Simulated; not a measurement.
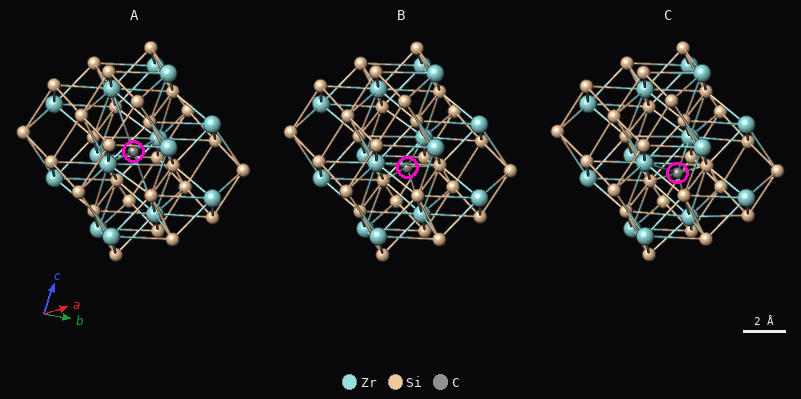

3 geometries from a converged minimum-energy path of a defect cell of composition Zr₈Si₁₆C (25 atoms in the cell), shuffled. The picture is a ball-and-stick view of the atoms within 5.4 Å of the middle of the path, seen from a free direction. The moving atom is ringed, with any periodic copies. Bonds to atoms that aren't drawn are left out.

Level of theory: DFT PBE, scalar-relativistic, plane waves, PAW. Settings: plane-wave cutoff 420 eV; k-point mesh 4 × 3 × 4; Gaussian smearing 0.1 eV; 5 movable images; climbing image.

Which of them lies highest in energy?

A. In order along the path, whose images run from 0 to 6: C (image 0, 0.00 eV), B (image 1, +0.38 eV), A (image 3, +1.77 eV). The C atom travels furthest, 2.34 Å from end to end, along [−1 −2 3], on a straight line. At the highest image its nearest neighbour (Zr) is 2.08 Å away, against 1.84 Å at the start, and the surrounding atoms stand up to 0.23 Å off the mean of their end positions. Breaking: 2 C–Si (1.84 → 3.08–3.09 Å). Forming: 2 C–Si (3.08–3.09 → 1.84 Å).

Limits of the set-up: the periodic images lie only 7.4 Å apart, so the values are limited by the cell's size.

The PBE path search behind this (25 atoms in its input) took 16 min of wall time on 4 threads of virtual AMD Turin (Zen 5), with a peak memory of 4.8 GiB. Launch command: `dft run input.yaml --threads 4 --pin off --max-ram 10240MiB --backend cpu --events-out ev --progress --plain --runs-dir out`. The host was shared, so the time is rough. The program was a development build.
